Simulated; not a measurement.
TiH$_{2}$

The calculation's input:

```
crystal:
  lattice:
    - [0.0, 2.2113697962, 2.2113697962]
    - [2.2113697962, 0.0, 2.2113697962]
    - [2.2113697962, 2.2113697962, 0.0]
  atoms:
    - { symbol: Ti, position: [0.0, 0.0, 0.0] }
    - { symbol: H, position: [0.25, 0.25, 0.25] }
    - { symbol: H, position: [0.75, 0.75, 0.75] }
basis:
  ecutwfc: 420
kpoints:
  mp_grid: { grid: [16, 16, 16] }
hamiltonian:
  xc: pbe
  dispersion: d3bj
scf:
  occupations: { method: gaussian, width: 0.1 }
output:
  forces: true
  stress: true
  eigenvalues: true
  write_density: true
  write_potential: true
  elf: true
  volumetric_format: npy
relax:
  adjacent_minimum: "off"
  f_tol: 0.005
  max_steps: 50
  cell: { stress_tol: 0.05 }
```

Command:

```sh
dft run input.yaml --threads 1 --pin off --max-ram 2560MiB --backend cpu --events-out ev --progress --plain --runs-dir out
```

Below, planes, directions and counts refer to the conventional cell (a = 4.36 Å, b = 4.36 Å, c = 4.36 Å, α = 90.00°, β = 90.00°, γ = 90.00°).

The fields are those of the relaxed geometry.

Space group Fm-3m; computed without spin polarisation.

Theory: DFT PBE+D3(BJ), scalar-relativistic, plane waves, PAW.

Core electrons are frozen (PAW), and the valence fields are smoothed inside the atomic spheres.

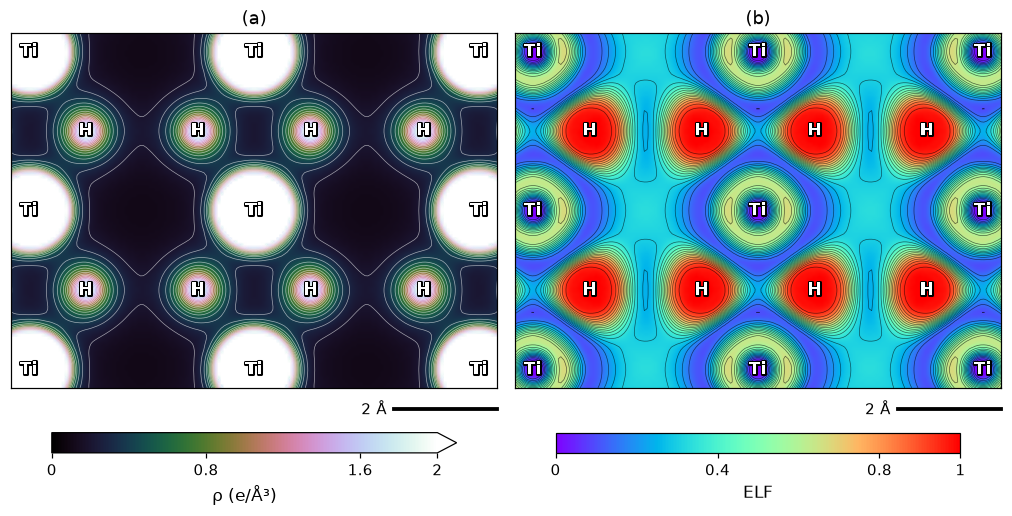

Figure 1. (a) valence charge density (pseudo); (b) ELF on the (011) plane of the conventional cell.

> Interpret the plot.

- Atoms in the plane: Ti and H.
- Ti–H (1.89 Å): the density is about 0.5 e/Å³ at the midpoint; the ELF climbs to about 1 towards the hydrogen.
- Between the atoms the lowest density in this plane is 0.1 e/Å³.
- The features right at Ti lie inside the PAW spheres, where the map follows smoothed inner orbitals and isn't to be read closely.

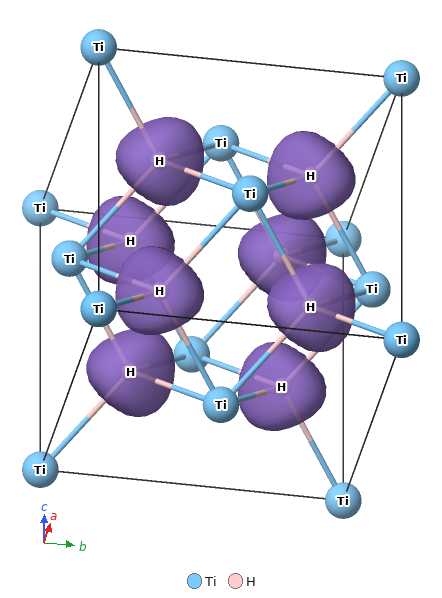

Figure 2. Isosurface of the ELF at 0.75 (purple), seen at an oblique angle. Only the valence region is drawn (cores and ρ < 0.01 e/Å³ removed). Sticks mark near contacts.

> What do the ELF domains correspond to?

At this value the surface marks out eight regions around hydrogen nuclei, counted in one cell of 12 atoms. Regions shared between cells count once.

> Does the calculation give a band gap?

It has no gap at the Fermi level in this calculation.

The PBE+D3(BJ) cell relaxation behind this (3 atoms in its input) took 14 s (wall time) on one thread of Arm Neoverse V1. The host was shared with other jobs. The program was a development build.
